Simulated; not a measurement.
Given this structure:

```cif
data_structure
_symmetry_space_group_name_H-M 'P 1'
_symmetry_Int_Tables_number 1
_cell_length_a 4.0710
_cell_length_b 4.0710
_cell_length_c 4.0710
_cell_angle_alpha 90.000
_cell_angle_beta 90.000
_cell_angle_gamma 90.000
_cell_volume 67.47
loop_
_atom_site_label
_atom_site_type_symbol
_atom_site_fract_x
_atom_site_fract_y
_atom_site_fract_z
_atom_site_occupancy
O1 O 0.00000 0.00000 0.00000 1
V1 V 0.50000 0.00000 0.00000 1
O2 O 0.00000 0.50000 0.50000 1
V2 V 0.50000 0.50000 0.50000 1
O3 O 0.50000 0.00000 0.50000 1
V3 V 0.00000 0.00000 0.50000 1
O4 O 0.50000 0.50000 0.00000 1
V4 V 0.00000 0.50000 0.00000 1
```

Q: Give a crystallographic description of this input.

A: The stoichiometry is VO. The symmetry is that of Fm-3m (No. 225), on a face-centred cubic lattice. Its structure type: rock salt (NaCl type). In the cell are 4 V, 4 O, which makes 4 formula units. The polyhedra are VO6 octahedra; they share corners and edges. About every O there are six V in an octahedral arrangement at 2.04 Å. V is coordinated by six O in an octahedral arrangement at 2.04 Å. Some metal-metal contacts may not be counted. The bonds build a three-dimensional framework.

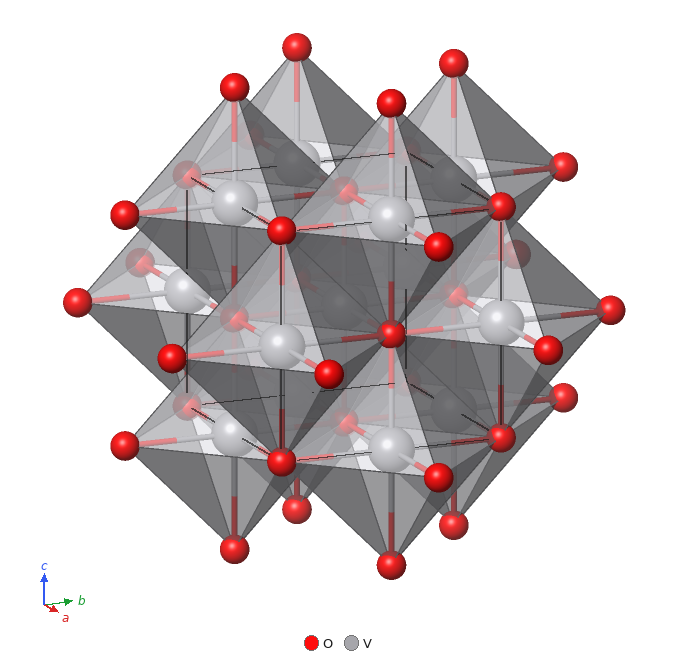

The image is a polyhedral drawing of a crystal, viewed slightly off an axis. The conventional unit cell is outlined; an atom on or near a face, edge or corner is repeated at each equivalent position. A few atoms beyond the faces are included.

The structure was taken from a structure as deposited in the Crystallography Open Database. Earlier steps of the study may have refined or changed the cell and positions. It was run through an electronic-structure code as a DFT input.

At this level of theory the cell isn't at rest (compressed, at 73 GPa), so its distances can differ from those at equilibrium, the more so the softer the solid.

The run behind this (2 atoms in its input) needed 0.53 s of wall time on 2 threads of Intel Xeon 6975P-C (Granite Rapids), with a peak memory of 0.29 GiB. Launch command: `dft run input.yaml --threads 2 --pin off --max-ram 5120MiB --backend cpu --events-out ev --progress --plain --runs-dir out`. The host was shared, so the time is rough. The program was a development build.
